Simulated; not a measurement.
A series of calculations on HfS

Part 1: Relaxation

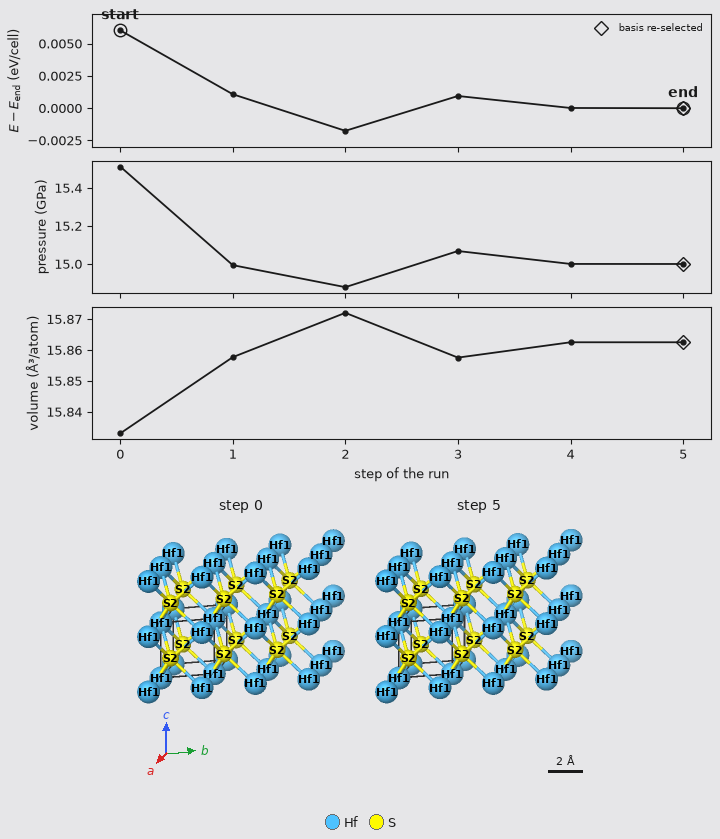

First and last geometry of a relaxation of crystalline HfS (set up in P-6m2), with the history of the run. Style: ball-and-stick. Shown: the cell of the calculation, repeated 2 × 3 × 2 with one cell outlined, slightly off an axis.

Case: relaxed at 15 GPa.

The calculation used DFT PBE, scalar-relativistic, plane waves, PAW. (plane-wave cutoff 420 eV; k-point mesh 15 × 15 × 12; occupations gaussian; smearing width 0.1 eV; target pressure 15 GPa; no spin polarisation; cell and atoms relaxed; force threshold 0.008 eV/Å; at most 50 steps)

**Read the history and describe the run.**

It converged. The atoms keep their places relative to the cell (all moves are under 0.005 Å). The drawn cell changes as follows: a = b 3.294 → 3.290 Å (−0.1 %), c 3.369 → 3.385 Å (+0.5 %); the volume changes by +0.2 %. Among the contacts that change: Hf1–Hf1 3.369 → 3.385 Å, Hf1–Hf1 (another image) 3.294 → 3.290 Å. The space group stays P-6m2 (No. 187). After 4 accepted moves (5 points after the start) the energy has fallen by 6.0 meV per cell of the calculation. With the target pressure of 15 GPa, the enthalpy E + pV changes by −0.5 meV per cell of the calculation. All forces vanish by symmetry, so only the cell relaxes. Pressure: 15.51 GPa at the start and 15.00 GPa at the end. At 1 point the geometry stayed and the basis and grid were re-selected for the new cell (energy shift of less than 0.05 meV per cell of the calculation at most each time). The run took about 60 core-seconds on a shared host.

Part 2: Relaxation

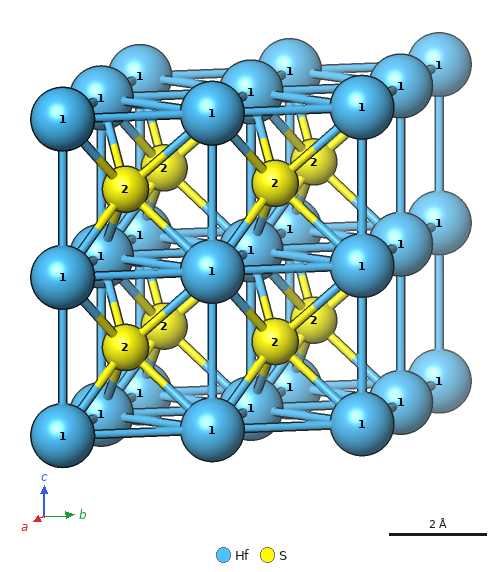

Crystalline HfS (set up in P-6m2), before the relaxation. The picture is a ball-and-stick view of the cell of the calculation, repeated 2 × 2 × 2 with one cell outlined, seen slightly off an axis.

Case: relaxed at 30 GPa.

These are results of DFT PBE, scalar-relativistic, plane waves, PAW, not measurements.

Input file:
```yaml
crystal:
  lattice:
    - [3.2177040374, 0.0, 0.0]
    - [-1.6088520187, 2.7866134383, 0.0]
    - [0.0, 0.0, 3.3101973985]
  atoms:
    - { symbol: Hf, position: [0.0, 0.0, 0.0] }
    - { symbol: S, position: [0.6666666667, 0.3333333333, 0.5] }
basis:
  ecutwfc: 420
kpoints:
  mp_grid: { grid: [15, 15, 12] }
hamiltonian:
  xc: pbe
scf:
  occupations: { method: gaussian, width: 0.1 }
output:
  forces: true
  stress: true
  eigenvalues: true
relax:
  adjacent_minimum: "off"
  f_tol: 0.008
  max_steps: 50
  cell: { stress_tol: 0.08, p_target: 30.0 }
```

Question: Predict the outcome.

Answer: No atom moves by more than 0.005 Å relative to the cell. The volume changes by +0.3 %, with a = b 3.218 → 3.210 Å (−0.2 %), c 3.310 → 3.337 Å (+0.8 %). Some distances before and after: Hf1–Hf1 3.310 → 3.337 Å, Hf1–Hf1 (another image) 3.218 → 3.210 Å, Hf1–S2 2.488 → 2.494 Å. The space group stays P-6m2 (No. 187). Over 4 accepted moves (5 points after the start) the energy falls by 9.8 meV per atom. With the target pressure of 30 GPa, the enthalpy E + pV changes by −0.9 meV per atom. All forces vanish by symmetry, so only the cell relaxes. The pressure goes from 31.13 to 30.00 GPa. At 1 point the geometry stayed and the basis and grid were re-selected for the new cell (energy shift of less than 0.05 meV per atom at most each time).

Part 3: Series

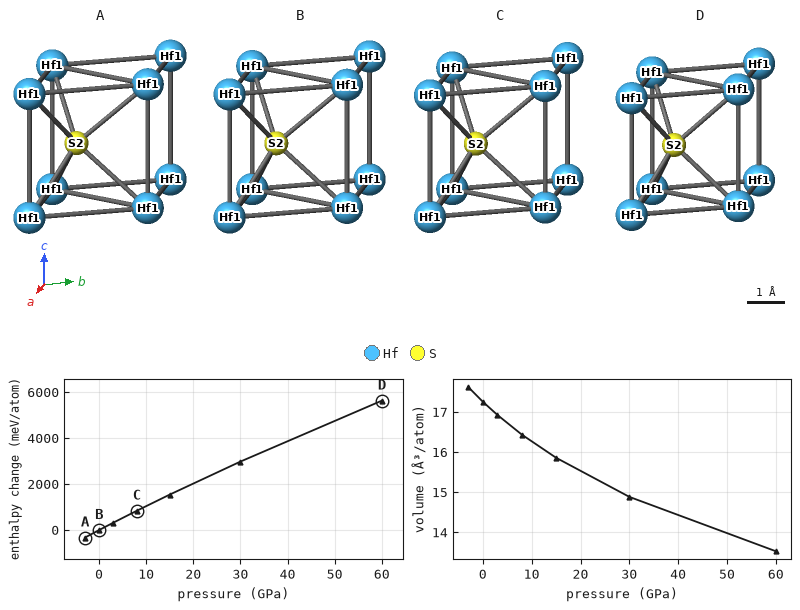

Members of a series of calculations on solid HfS (set up in P-6m2), marked on the first curve. Style: ball-and-stick. Shown: the cell of the calculation, slightly off an axis.

Level of theory: DFT PBE, scalar-relativistic, plane waves, PAW. Set-up: plane-wave cutoff 420 eV; occupations gaussian; smearing width 0.1 eV; no spin polarisation. The k-mesh is chosen for each cell (15×15×12, 15×15×14).

> Describe the series.

The structure is relaxed at several pressures. A (pressure −3.0 GPa): enthalpy change −327 meV/atom, volume 17.63 Å³ per atom. B (pressure 0.0 GPa): enthalpy change 0.0 meV/atom, volume 17.26 Å³ per atom. C (pressure 8.0 GPa): enthalpy change 841 meV/atom, volume 16.44 Å³ per atom. D (pressure 60.0 GPa): enthalpy change 5635 meV/atom, volume 13.53 Å³ per atom. The rest compares A with D. Cell: a = b 3.425 → 3.089 Å (−9.8 %), c 3.471 → 3.275 Å (−5.7 %). Volume −23.2 %. Some distances before and after: Hf–Hf 3.425 → 3.089 Å, Hf–S 2.631 → 2.421 Å, Hf–Hf 3.471 → 3.275 Å.
